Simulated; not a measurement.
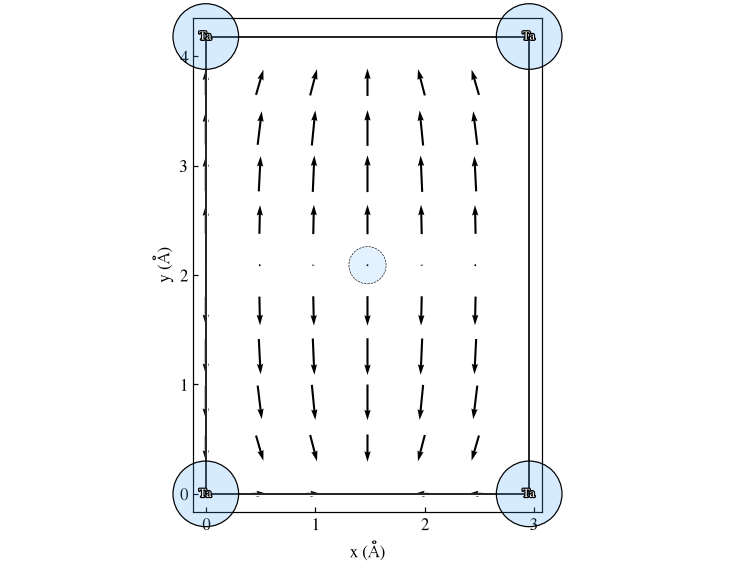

Cu on a Ta(110) slab cut from the Fm-3m phase, its upper half relaxed before the scan (16 atoms of substrate and one adsorbate in a 2 × 2 cell). 
- Cu is moved over the surface cell at a fixed height above a rigid substrate; the origin of the map has the adsorbate above Ta13; the height is held at 3.10 Å.
- Places are given modulo a cell vector. The map is drawn in real space over the plane of the surface.
- The scan uses a 6 × 10 grid; 24 points were computed and 36 follow by symmetry.
- Places are given in fractions of the 1 × 1 surface cell.
- The runs have no spin polarisation, so an open-shell adsorbate far from the surface lies too high. At a fixed height the lowest place need not be the adsorption site.
- Theory: DFT PBE+D3(BJ), scalar-relativistic, plane waves, PAW. Settings: cutoff 420 eV, k-mesh 5×4×1, gaussian smearing 0.1 eV, no spin polarisation.

In the figure: arrows along the force (downhill), their lengths compressed, labelled circles for the atoms of the top layer and small ones for the second layer, the outline of one cell of the plane.

The arrows alone are given. Where is the energy lowest?

Answer. The arrows converge at a bridge site between two Ta atoms, (3/6, 0/10) of the cell vectors (read from the interpolated surface).

The energy map of the same scan:

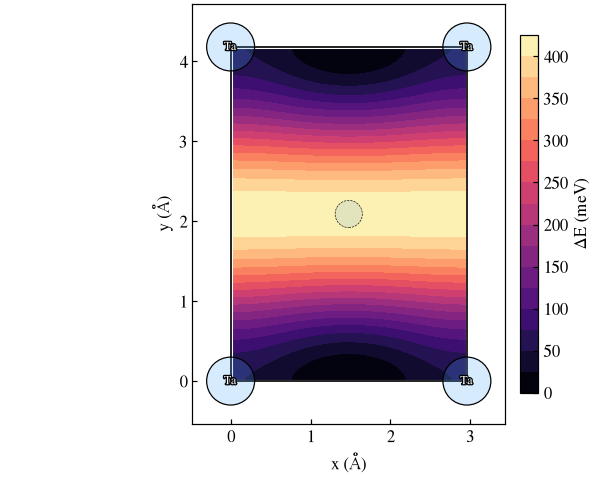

Energies are in meV, from the lowest grid point; between grid points the surface is interpolated.

PAW datasets: the set soft_1.

The run behind this (17 atoms in its input) took 30 min of wall time on 4 threads of Intel Xeon 6975P-C (Granite Rapids). Launch command: `dft run input.yaml --threads 4 --pin off --max-ram 12288MiB --backend cpu --events-out ev --progress --plain --runs-dir out`. The host was shared with other jobs. The program was a development build.
